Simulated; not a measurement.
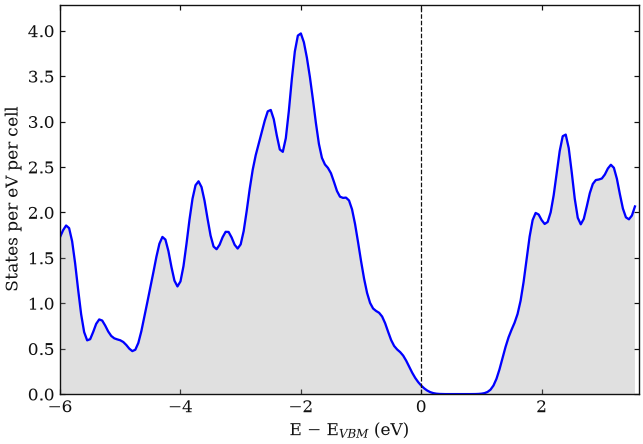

Density of states of GaP, space group P6_3mc (No. 186), 4 atoms in the cell. Method: DFT, LDA, plane waves, PAW, no spin polarisation, 12×12×4 k mesh, 420 eV cutoff. Energies are counted from the top of the valence band. The curve is built from the levels of the k mesh with Gaussians 0.3 eV wide, which also blur the band edges.

There is a gap; over the k points computed it is 1.20 eV (direct among those points). Within the window shown, the tallest peak of the filled states lies 2.0 eV under the valence-band top, at about 4 states per eV and cell.

The LDA single point behind this (4 atoms in its input) needed 5.9 s of wall time on 2 threads of Arm Neoverse V2. The host was shared with other jobs. The program was a development build.
